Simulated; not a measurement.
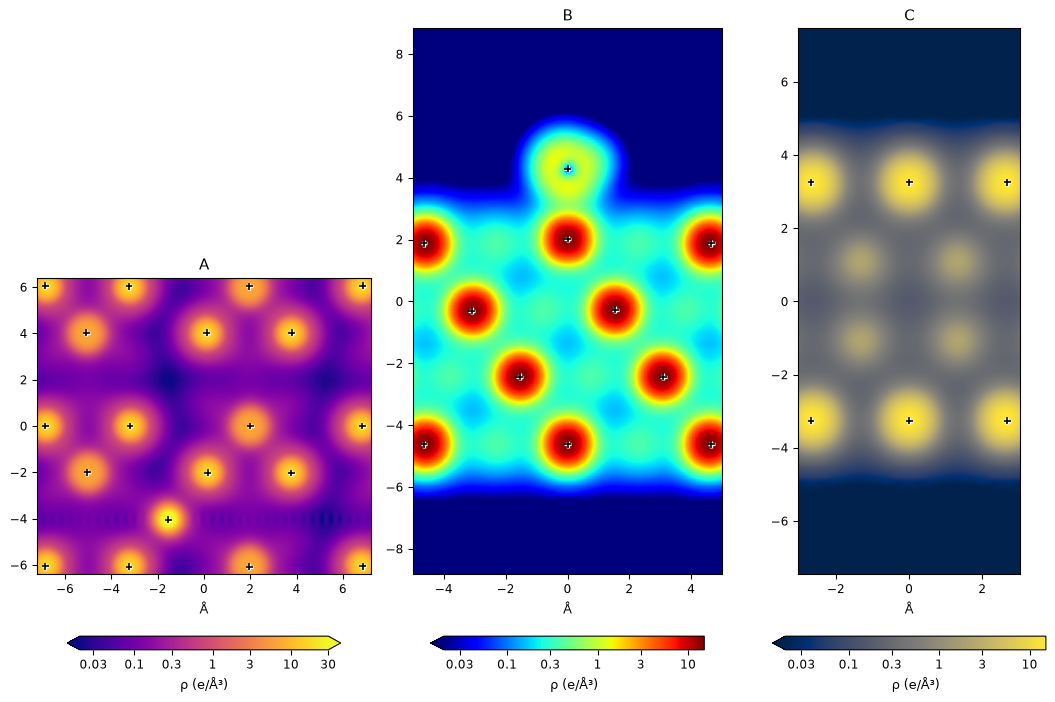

The valence electron density of 3 systems, each on a plane through atoms (crosses mark nuclei in the plane).

Level of theory: DFT PBE+D3(BJ), scalar-relativistic, plane waves, PAW.

System 1: CuTe₁₆Mo₈ (cell with a defect), the (110) plane of the calculation cell. Spin-polarised.

```xyz
25
Lattice="3.4970 -6.0569 0.0000 3.4970 6.0569 0.0000 0.0000 0.0000 13.7022" Properties=species:S:1:pos:R:3 pbc="T T T"
Te    1.7444   -1.0004    1.5275
Te    3.5020   -4.0396    1.5318
Te    3.5021    2.0236    1.5222
Te    5.2598   -1.0004    1.5268
Te    3.5001   -2.0089    8.4996
Te    1.7620    1.0263    8.5422
Te    5.2379    1.0266    8.5418
Te    3.4999    4.0309    8.5478
Te    3.5002   -2.0099   12.1685
Te    1.7424    1.0141   12.1640
Te    5.2579    1.0142   12.1641
Te    3.5000    4.0532   12.1588
Te    1.7641   -1.0125    5.1483
Te    3.5019   -4.0172    5.1434
Te    3.5023    2.0225    5.1913
Te    5.2400   -1.0125    5.1489
Mo    1.7658   -1.0045   10.3427
Mo    3.5000   -4.0142   10.3427
Mo    3.5002    2.0207   10.3899
Mo    5.2343   -1.0042   10.3425
Mo    3.5026   -2.0077    3.3011
Mo    1.7677    1.0190    3.3483
Mo    5.2366    1.0182    3.3481
Mo    3.5016    4.0275    3.3483
Cu    0.0042    0.0068    6.8452
```

System 2: H₂Rh₁₆S (slab), the (110) plane of the calculation cell, a cut from vacuum to vacuum. Relaxed with some atoms or directions held in place (force components of up to 0.5 eV/Å remain); computed without spin polarisation.

System 3: Rh (slab), the (010) plane of the calculation cell, a cut from vacuum to vacuum. Computed without spin polarisation.

```xyz
16
Lattice="5.3648 0.0000 0.0000 -2.6824 4.6460 0.0000 0.0000 0.0000 23.5705" Properties=species:S:1:pos:R:3 pbc="T T T"
Rh    1.3412    0.7744    8.5000
Rh    0.0000    3.0974    8.5000
Rh    4.0236    0.7744    8.5000
Rh    2.6824    3.0974    8.5000
Rh    2.6824    1.5487   10.6902
Rh    1.3412    3.8717   10.6902
Rh    0.0000    1.5487   10.6902
Rh   -1.3412    3.8717   10.6902
Rh   -1.3412    2.3230   12.8424
Rh    0.0000    0.0000   12.8424
Rh    1.3412    2.3230   12.8424
Rh    2.6824    0.0000   12.8424
Rh    0.0000    3.0974   15.0161
Rh    1.3412    0.7744   15.0161
Rh    2.6824    3.0974   15.0161
Rh    4.0236    0.7744   15.0161
```

**Which map belongs to which system?**

Panel A is system 1, CuTe₁₆Mo₈: the plane holds Te, Mo and Cu. Cu–Te (2.65 Å): the density is about 0.37 e/Å³ at the midpoint. Panel B is system 2, H₂Rh₁₆S: the plane holds Rh and S. Rh–S (2.27 Å): ρ at the midpoint is about 0.73 e/Å³. Panel C is system 3, Rh: the plane holds Rh.

Run times: 3 timed runs behind this (PBE+D3(BJ) relaxation; inputs of 16 to 25 atoms) needed 38 s to 6.5 min of wall time each, on 4 threads of Intel Xeon 6975P-C (Granite Rapids) or Intel Xeon Platinum 8259CL (Skylake/Cascade Lake). Launch command: `dft run input.yaml --threads 4 --pin off --max-ram 10240MiB --backend cpu --events-out ev --progress --plain --runs-dir out`. The hosts were shared with other jobs. The program was a development build.
